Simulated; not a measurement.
Read the following structure.

```
CELL_PARAMETERS angstrom
4.36520 0.00000 0.00000
0.00000 4.36520 0.00000
0.00000 0.00000 4.32155
ATOMIC_POSITIONS crystal
Zr 0.00000 0.00000 0.00000
Hg 0.00000 0.50000 0.50000
Hg 0.50000 0.00000 0.50000
Hg 0.50000 0.50000 0.00000
```

Question: Work out the structure from the coordinates.

Answer: The stoichiometry is ZrHg$_{3}$. Strictly the space group is P4/mmm (No. 123, within 0.01 Å). It is a distorted form of a primitive cubic structure, space group Pm-3m (No. 221) within 0.25 Å: Cu₃Au (L1₂) type. One cell contains 1 Zr, 3 Hg, 4 atoms in all. About every Zr there are twelve Hg in a cuboctahedral arrangement at 3.07 to 3.09 Å. Each Hg has eight Hg and four Zr in a cuboctahedral arrangement (3.07 to 3.09 Å to Hg, 3.07 to 3.09 Å to Zr). The bonds build a three-dimensional framework.

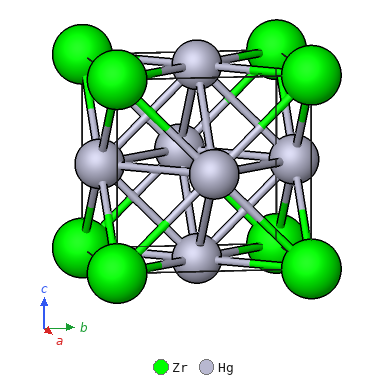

Ball-and-stick model, viewed slightly off an axis. The unit cell is outlined; an atom on or near a face, edge or corner is repeated at each equivalent position.

Origin of the cell: a structure as deposited in the Crystallography Open Database. The cell was then strained or its atoms displaced on purpose. The program was used for an electronic-structure calculation on it.

The run behind this (4 atoms in its input) took 17 s of wall time on one thread of Arm Neoverse V1, with a peak memory of 0.53 GiB. Launch command: `dft run input.yaml --threads 1 --pin off --max-ram 4096MiB --backend cpu --events-out ev --progress --plain --runs-dir out`. The host was shared with other jobs. The program was a development build.
